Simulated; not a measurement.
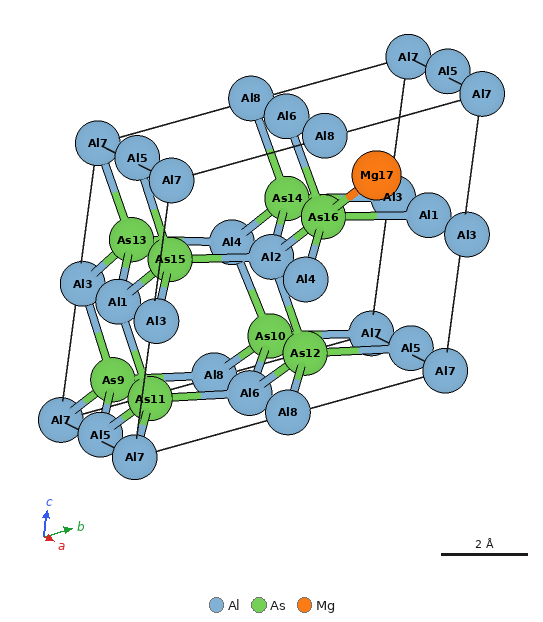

Fig. 1: The structure as given in the input (ball-and-stick view of the cell of the calculation, seen slightly off an axis; atoms are numbered from 1 in the order of the input). Near neighbours in the crystal (not all of them lie inside the picture): Al has 4 As at 2.41 to 2.54 Å; As has 4 Al at 2.41 to 2.43 Å; As has 4 Al at 2.42 to 2.54 Å and 1 Mg at 2.49 Å; Mg has 4 As at 2.49 Å.

**Nudged elastic band of MgAl8As8 (charge +2) (part 1 of 3)**

The run: nudged elastic band of MgAl8As8 (defect cell, 17 atoms in the cell, total charge +2). Method and program: DFT PBEsol, scalar-relativistic, plane waves, PAW, no spin polarisation.

The structure derives from a Materials Project entry. It belongs to a series of runs on one base structure; here: climbing-image band for the jump of Mg by 4.01 A. Figures and captions count atoms from 1; the log counts them from 0 in places.

## Output
```
Warning: neb: disabling space-group detection — the band's intermediate images generally break the endpoint symmetry, so no spatial operation reduces the k-mesh or symmetrises the density, except that a semilocal band can use its path's symmetry ahead of convergence; time reversal is kept, so that k and −k are solved as one point where they differ and the mesh holds both, and exact exchange and, on two spinor components, a DFT+U term hold to it where the run has them: on two components no moment then forms, and a state that bears one, which a typed moment (crystal.atoms[].spin; refused beside efield: under a hybrid functional) reaches, can lie lower, under hf by electronvolts; crystal.symmetry.detect: false (a key that needs symmetry detection or time reversal refuses this as the deck is read) with time_reversal: false beside it drops time reversal too
Engine: dft, aarch64-unknown-linux-gnu
Pseudopotentials: kind: paw
Pseudopotential: Al, paw, valence charge 3, recommended cutoff 420 eV (normal), Al.paw
Pseudopotential: As, paw, valence charge 15, recommended cutoff 420 eV (normal), As.paw
Pseudopotential: Mg, paw, valence charge 10, recommended cutoff 420 eV (normal), Mg.paw
Functional definition: PBEsol
  exchange = pbesol_x
  correlation = pbesol_c
parallel-image band execution: 4 concurrent image workers
NEB image 0
Crystal: 17 atoms, lattice volume = 365.689 Å³
Basis set: ecut = 420 eV, 7119 PW (Γ), exchange–correlation on 108×108×108 points (8 copies of the dense FFT grid, shifted against one another)
Bands: 93, of which v1, the nominal top of the filled ones, is band 76 counted from 1 (75 counted from 0)
Symmetry: 1 space group operations
k-points: 8
Non-local potential: Al, projectors of the file, l = 0: 2, l = 1: 2, l = 2: 1
Non-local potential: As, projectors of the file, l = 0: 2, l = 1: 2, l = 2: 3, l = 3: 1
Non-local potential: Mg, projectors of the file, l = 0: 3, l = 1: 2, l = 2: 1
PAW form: soft (Blöchl's): semilocal exchange-correlation on the pseudo side does not see the compensation charge
PAW frozen core: Al, regenerated for the run's functional, and the local potential with it (the file was generated under x = pbe(κ = 0.804, μ = 0.2195149727645171), c = pbe(β = 0.06672455060314922))
PAW frozen core: As, regenerated for the run's functional, and the local potential with it (the file was generated under x = pbe(κ = 0.804, μ = 0.2195149727645171), c = pbe(β = 0.06672455060314922))
PAW frozen core: Mg, regenerated for the run's functional, and the local potential with it (the file was generated under x = pbe(κ = 0.804, μ = 0.2195149727645171), c = pbe(β = 0.06672455060314922))
PAW one-centre angular grid: Al, 110 points (default); XC on 64 Gauss nodes
PAW one-centre angular grid: As, 590 points (default); XC on 64 Gauss nodes
PAW one-centre angular grid: Mg, 110 points (default); XC on 64 Gauss nodes
Initial density: superposition of atomic densities (neutral atoms scaled as one to the charged cell's electrons: chi_scale 0, normalization atom), corrected by the library's trained network
Initial wavefunctions: pseudopotential atomic-orbital guess
Functional: x = pbesol(κ = 0.804, μ = 0.12345679012345678), c = pbesol(β = 0.046)
SCF iter   1: F=—  HF=-44635.000170 eV  |F-HF|=—  |Δ(HF+E_count)|=         —  Δρ=2.91e-2  dr2=4.65e0  ethr=1.77e-3  ⟨swp⟩=6.9  Hψ=2888  notcnv=0  defer=20
preconditioner: auto → Resta (q_TF=auto, 2.357 Å⁻¹)  ε∞=4.3  [insulator: Δε(μ)=1.364 eV  Ē_g=8.610 eV  σ=0.020 eV  W_gap=1.00  n_scr=64 (ndim 8)  ℏωp=15.5 eV  f_vac=0.002  D(μ)=0.00/eV (n_scr^D=0)  ε∞_Penn≈4.3]
SCF iter   2: F=—  HF=-44633.363736 eV  |F-HF|=—  |Δ(HF+E_count)|=    1.64e0  Δρ=1.41e-2  dr2=8.68e-1  ethr=1.77e-3  ⟨swp⟩=4.0  Hψ=1553  notcnv=0  defer=76
SCF iter   3: F=—  HF=-44632.897031 eV  |F-HF|=—  |Δ(HF+E_count)|=   4.67e-1  Δρ=4.34e-3  dr2=6.03e-2  ethr=5.71e-4  ⟨swp⟩=4.0  Hψ=1365  notcnv=0  defer=76
SCF iter   4: F=—  HF=-44632.864284 eV  |F-HF|=—  |Δ(HF+E_count)|=   3.27e-2  Δρ=1.20e-3  dr2=4.25e-3  ethr=3.97e-5  ⟨swp⟩=2.4  Hψ=1322  notcnv=0  defer=76
SCF iter   5: F=—  HF=-44632.864070 eV  |F-HF|=—  |Δ(HF+E_count)|=   2.14e-4  Δρ=1.98e-4  dr2=2.29e-4  ethr=2.79e-6  ⟨swp⟩=2.0  Hψ=1287  notcnv=0  defer=76
SCF iter   6: F=—  HF=-44632.864169 eV  |F-HF|=—  |Δ(HF+E_count)|=   9.84e-5  Δρ=6.11e-5  dr2=2.36e-5  ethr=1.51e-7  ⟨swp⟩=2.0  Hψ=1270  notcnv=0  defer=76
SCF iter   7: F=—  HF=-44632.864217 eV  |F-HF|=—  |Δ(HF+E_count)|=   4.80e-5  Δρ=1.21e-5  dr2=6.59e-7  ethr=1.55e-8  ⟨swp⟩=2.0  Hψ=1352  notcnv=0  defer=76
SCF iter   8: F=—  HF=-44632.864217 eV  |F-HF|=—  |Δ(HF+E_count)|=   3.56e-7  Δρ=4.86e-6  dr2=1.37e-7  ethr=6.58e-11  ⟨swp⟩=5.0  Hψ=2947  notcnv=0
SCF iter   9: F=-44632.864217 eV  HF=-44632.864217 eV  |F-HF|=7.58e-9  |Δ(HF+E_count)|=   1.84e-7  Δρ=1.75e-6  dr2=1.47e-8  ethr=6.58e-11  ⟨swp⟩=4.0  Hψ=2568  notcnv=0
SCF 1 converged in 9 iterations: F = -44632.864217 eV  dr2 = 1.47e-8
  greatest PAW one-centre occupation: 1.000 electrons in one spin orbital (limit 2), on the Mg atom at site 16 (counted from 0), in its partial waves of l = 0
NSCF: frozen V_eff on 8 k-points
NEB image 6
SCF iter   1: F=—  HF=-44635.000166 eV  |F-HF|=—  |Δ(HF+E_count)|=         —  Δρ=2.91e-2  dr2=4.65e0  ethr=1.77e-3  ⟨swp⟩=7.0  Hψ=2880  notcnv=0  defer=19
SCF iter   2: F=—  HF=-44633.363768 eV  |F-HF|=—  |Δ(HF+E_count)|=    1.64e0  Δρ=1.41e-2  dr2=8.69e-1  ethr=1.77e-3  ⟨swp⟩=3.9  Hψ=1552  notcnv=0  defer=76
SCF iter   3: F=—  HF=-44632.896754 eV  |F-HF|=—  |Δ(HF+E_count)|=   4.67e-1  Δρ=4.33e-3  dr2=6.00e-2  ethr=5.72e-4  ⟨swp⟩=3.9  Hψ=1364  notcnv=0  defer=76
SCF iter   4: F=—  HF=-44632.864260 eV  |F-HF|=—  |Δ(HF+E_count)|=   3.25e-2  Δρ=1.20e-3  dr2=4.22e-3  ethr=3.95e-5  ⟨swp⟩=2.4  Hψ=1322  notcnv=0  defer=76
SCF iter   5: F=—  HF=-44632.864071 eV  |F-HF|=—  |Δ(HF+E_count)|=   1.89e-4  Δρ=1.98e-4  dr2=2.28e-4  ethr=2.78e-6  ⟨swp⟩=2.0  Hψ=1272  notcnv=0  defer=76
SCF iter   6: F=—  HF=-44632.864168 eV  |F-HF|=—  |Δ(HF+E_count)|=   9.76e-5  Δρ=6.18e-5  dr2=2.40e-5  ethr=1.50e-7  ⟨swp⟩=2.0  Hψ=1276  notcnv=0  defer=76
SCF iter   7: F=—  HF=-44632.864217 eV  |F-HF|=—  |Δ(HF+E_count)|=   4.93e-5  Δρ=1.40e-5  dr2=9.76e-7  ethr=1.58e-8  ⟨swp⟩=2.0  Hψ=1352  notcnv=0  defer=76
SCF iter   8: F=—  HF=-44632.864217 eV  |F-HF|=—  |Δ(HF+E_count)|=   3.47e-7  Δρ=5.96e-6  dr2=1.74e-7  ethr=6.58e-11  ⟨swp⟩=5.0  Hψ=3144  notcnv=0
SCF iter   9: F=-44632.864217 eV  HF=-44632.864217 eV  |F-HF|=8.15e-9  |Δ(HF+E_count)|=   8.95e-8  Δρ=1.92e-6  dr2=1.74e-8  ethr=6.58e-11  ⟨swp⟩=4.0  Hψ=2567  notcnv=0
SCF 2 converged in 9 iterations: F = -44632.864217 eV  dr2 = 1.74e-8
[... from here on the iterations of each SCF are left out, up to the last one ...]
NSCF: frozen V_eff on 8 k-points
NEB end point (image 0): max|allowed force component| = 1.459e-2 eV/Å (the criterion of neb.relax_end_points is 1.000e-2)
NEB end point (image 6): max|allowed force component| = 1.459e-2 eV/Å (the criterion of neb.relax_end_points is 1.000e-2)
NEB image 1
preconditioner: auto → Resta (q_TF=auto, 2.357 Å⁻¹)  ε∞=4.3  [insulator: Δε(μ)=1.121 eV  Ē_g=8.587 eV  σ=0.020 eV  W_gap=1.00  n_scr=64 (ndim 8)  ℏωp=15.5 eV  f_vac=0.003  D(μ)=0.00/eV (n_scr^D=0)  ε∞_Penn≈4.3]
SCF 3 converged in 9 iterations: F = -44630.557764 eV  dr2 = 1.58e-8
NEB image 2
preconditioner: auto → Resta (q_TF=auto, 2.357 Å⁻¹)  ε∞=4.3  [insulator: Δε(μ)=0.642 eV  Ē_g=8.537 eV  σ=0.020 eV  W_gap=1.00  n_scr=64 (ndim 8)  ℏωp=15.5 eV  f_vac=0.004  D(μ)=0.00/eV (n_scr^D=0)  ε∞_Penn≈4.3]
SCF 4 converged in 9 iterations: F = -44621.569186 eV  dr2 = 4.51e-8
NEB image 3
preconditioner: auto → Resta (q_TF=auto, 2.357 Å⁻¹)  ε∞=4.3  [insulator: Δε(μ)=0.392 eV  Ē_g=8.510 eV  σ=0.020 eV  W_gap=1.00  n_scr=64 (ndim 8)  ℏωp=15.5 eV  f_vac=0.003  D(μ)=0.00/eV (n_scr^D=0)  ε∞_Penn≈4.3]
SCF 5 converged in 10 iterations: F = -44614.011839 eV  dr2 = 1.07e-8
NEB image 4
preconditioner: auto → Resta (q_TF=auto, 2.357 Å⁻¹)  ε∞=4.3  [insulator: Δε(μ)=0.641 eV  Ē_g=8.537 eV  σ=0.020 eV  W_gap=1.00  n_scr=64 (ndim 8)  ℏωp=15.5 eV  f_vac=0.003  D(μ)=0.00/eV (n_scr^D=0)  ε∞_Penn≈4.3]
SCF 6 converged in 9 iterations: F = -44621.526335 eV  dr2 = 4.60e-8
NEB image 5
SCF 7 converged in 9 iterations: F = -44630.539396 eV  dr2 = 1.61e-8
NEB iter   1: max|band force component| = 5.014e1 eV/Å  barrier→ = 18.8524 eV  barrier← = 18.8524 eV  Δτ_max = 0.1963 Å  (64 SCF iters)
NEB image 1
Initial density: handed on by an earlier stage of this run
Initial wavefunctions: those handed on with the density
preconditioner: auto → Resta (q_TF=auto, 2.357 Å⁻¹)  ε∞=4.4  [insulator: Δε(μ)=0.975 eV  Ē_g=8.384 eV  σ=0.020 eV  W_gap=1.00  n_scr=64 (ndim 8)  ℏωp=15.5 eV  f_vac=0.011  D(μ)=0.00/eV (n_scr^D=0)  ε∞_Penn≈4.4]
SCF 8 converged in 9 iterations: F = -44632.109069 eV  dr2 = 1.20e-8
NEB image 2
preconditioner: auto → Resta (q_TF=auto, 2.357 Å⁻¹)  ε∞=4.5  [insulator: Δε(μ)=0.665 eV  Ē_g=8.357 eV  σ=0.020 eV  W_gap=1.00  n_scr=64 (ndim 8)  ℏωp=15.5 eV  f_vac=0.012  D(μ)=0.00/eV (n_scr^D=0)  ε∞_Penn≈4.5]
SCF 9 converged in 9 iterations: F = -44629.247107 eV  dr2 = 1.49e-8
NEB image 3
preconditioner: auto → Resta (q_TF=auto, 2.357 Å⁻¹)  ε∞=4.5  [insulator: Δε(μ)=0.520 eV  Ē_g=8.343 eV  σ=0.020 eV  W_gap=1.00  n_scr=64 (ndim 8)  ℏωp=15.5 eV  f_vac=0.013  D(μ)=0.00/eV (n_scr^D=0)  ε∞_Penn≈4.5]
SCF 10 converged in 9 iterations: F = -44625.912974 eV  dr2 = 1.45e-8
NEB image 4
preconditioner: auto → Resta (q_TF=auto, 2.357 Å⁻¹)  ε∞=4.5  [insulator: Δε(μ)=0.663 eV  Ē_g=8.357 eV  σ=0.020 eV  W_gap=1.00  n_scr=64 (ndim 8)  ℏωp=15.5 eV  f_vac=0.012  D(μ)=0.00/eV (n_scr^D=0)  ε∞_Penn≈4.5]
SCF 11 converged in 9 iterations: F = -44629.227603 eV  dr2 = 1.44e-8
NEB image 5
preconditioner: auto → Resta (q_TF=auto, 2.357 Å⁻¹)  ε∞=4.4  [insulator: Δε(μ)=0.974 eV  Ē_g=8.384 eV  σ=0.020 eV  W_gap=1.00  n_scr=64 (ndim 8)  ℏωp=15.5 eV  f_vac=0.011  D(μ)=0.00/eV (n_scr^D=0)  ε∞_Penn≈4.4]
SCF 12 converged in 9 iterations: F = -44632.098216 eV  dr2 = 1.10e-8
NEB iter   2: max|band force component| = 1.900e1 eV/Å  barrier→ = 6.9512 eV  barrier← = 6.9512 eV  Δτ_max = 0.1965 Å  (45 SCF iters)
[... from here on the SCF iterations and repeated set-up lines of each step are left out, up to the last step ...]
NEB image 1
SCF 13 converged in 7 iterations: F = -44632.310084 eV  dr2 = 7.07e-8
NEB image 2
SCF 14 converged in 8 iterations: F = -44630.869195 eV  dr2 = 3.17e-8
NEB image 3
SCF 15 converged in 8 iterations: F = -44629.394667 eV  dr2 = 3.49e-8
NEB image 4
SCF 16 converged in 8 iterations: F = -44630.858425 eV  dr2 = 3.13e-8
NEB image 5
SCF 17 converged in 7 iterations: F = -44632.299965 eV  dr2 = 7.04e-8
NEB iter   3: max|band force component| = 1.041e1 eV/Å  barrier→ = 3.4696 eV  barrier← = 3.4696 eV  Δτ_max = 0.1967 Å  (38 SCF iters)
NEB image 1
SCF 18 converged in 7 iterations: F = -44632.435056 eV  dr2 = 4.21e-8
NEB image 2
SCF 19 converged in 8 iterations: F = -44631.642515 eV  dr2 = 3.25e-8
NEB image 3
SCF 20 converged in 8 iterations: F = -44630.944092 eV  dr2 = 2.93e-8
NEB image 4
SCF 21 converged in 8 iterations: F = -44631.639204 eV  dr2 = 3.34e-8
NEB image 5
SCF 22 converged in 7 iterations: F = -44632.426577 eV  dr2 = 4.23e-8
NEB iter   4: max|band force component| = 5.393e0 eV/Å  barrier→ = 1.9201 eV  barrier← = 1.9201 eV  Δτ_max = 0.1968 Å  (38 SCF iters)
NEB image 1
SCF 23 converged in 7 iterations: F = -44632.455139 eV  dr2 = 1.06e-8
NEB image 2
SCF 24 converged in 8 iterations: F = -44631.865576 eV  dr2 = 1.32e-8
NEB image 3
SCF 25 converged in 8 iterations: F = -44631.732404 eV  dr2 = 1.44e-8
NEB image 4
SCF 26 converged in 8 iterations: F = -44631.865910 eV  dr2 = 1.37e-8
NEB image 5
SCF 27 converged in 7 iterations: F = -44632.448593 eV  dr2 = 1.10e-8
NEB iter   5: max|band force component| = 2.931e0 eV/Å  barrier→ = 1.1318 eV  barrier← = 1.1318 eV  Δτ_max = 0.1966 Å  (38 SCF iters)
NEB image 1
SCF 28 converged in 6 iterations: F = -44632.451581 eV  dr2 = 5.11e-8
NEB image 2
SCF 29 converged in 7 iterations: F = -44631.930932 eV  dr2 = 2.02e-8
NEB image 3
SCF 30 converged in 8 iterations: F = -44632.181530 eV  dr2 = 2.70e-8
NEB image 4
SCF 31 converged in 7 iterations: F = -44631.932628 eV  dr2 = 1.99e-8
NEB image 5
SCF 32 converged in 6 iterations: F = -44632.444301 eV  dr2 = 5.11e-8
NEB iter   6: max|band force component| = 1.174e0 eV/Å  barrier→ = 0.9333 eV  barrier← = 0.9333 eV  Δτ_max = 0.1738 Å  (34 SCF iters)
NEB image 1
SCF 33 converged in 7 iterations: F = -44632.402303 eV  dr2 = 1.40e-8
NEB image 2
SCF 34 converged in 7 iterations: F = -44631.969764 eV  dr2 = 7.16e-8
NEB image 3
SCF 35 converged in 8 iterations: F = -44632.279291 eV  dr2 = 1.20e-8
NEB image 4
SCF 36 converged in 7 iterations: F = -44631.972270 eV  dr2 = 7.34e-8
NEB image 5
SCF 37 converged in 7 iterations: F = -44632.394967 eV  dr2 = 1.41e-8
NEB iter   7: max|band force component| = 7.746e-1 eV/Å  barrier→ = 0.8945 eV  barrier← = 0.8945 eV  Δτ_max = 0.1467 Å  (36 SCF iters)
NEB image 1
SCF 38 converged in 7 iterations: F = -44632.360802 eV  dr2 = 8.87e-9
NEB image 2
SCF 39 converged in 7 iterations: F = -44631.995643 eV  dr2 = 5.18e-8
NEB image 3
SCF 40 converged in 8 iterations: F = -44632.323905 eV  dr2 = 1.43e-8
NEB image 4
SCF 41 converged in 7 iterations: F = -44631.999609 eV  dr2 = 5.29e-8
NEB image 5
SCF 42 converged in 7 iterations: F = -44632.352262 eV  dr2 = 8.68e-9
NEB iter   8: max|band force component| = 5.498e-1 eV/Å  barrier→ = 0.8686 eV  barrier← = 0.8686 eV  Δτ_max = 0.1997 Å  (36 SCF iters)
NEB image 1
SCF 43 converged in 7 iterations: F = -44632.281836 eV  dr2 = 1.16e-8
NEB image 2
SCF 44 converged in 7 iterations: F = -44632.060377 eV  dr2 = 5.45e-8
NEB image 3
SCF 45 converged in 8 iterations: F = -44631.988640 eV  dr2 = 1.91e-8
NEB image 4
SCF 46 converged in 7 iterations: F = -44632.065390 eV  dr2 = 5.73e-8
NEB image 5
SCF 47 converged in 7 iterations: F = -44632.271765 eV  dr2 = 1.26e-8
NEB iter   9: max|band force component| = 1.550e0 eV/Å  barrier→ = 0.8756 eV  barrier← = 0.8756 eV  Δτ_max = 0.1007 Å  (36 SCF iters)
NEB image 1
SCF 48 converged in 6 iterations: F = -44632.309307 eV  dr2 = 4.77e-8
NEB image 2
SCF 49 converged in 7 iterations: F = -44632.042253 eV  dr2 = 1.05e-8
NEB image 3
SCF 50 converged in 8 iterations: F = -44632.315617 eV  dr2 = 1.14e-8
NEB image 4
SCF 51 converged in 7 iterations: F = -44632.046191 eV  dr2 = 1.15e-8
```

A run of the PBEsol path search behind this (17 atoms in its input) took 5.8 min of wall time on 4 threads of Arm Neoverse V2, with a peak memory of 2.1 GiB. The command was `dft run input.yaml --threads 4 --pin off --max-ram 8192MiB --backend cpu --events-out ev --progress --plain --runs-dir out`. The host was shared, and the program was a development build.
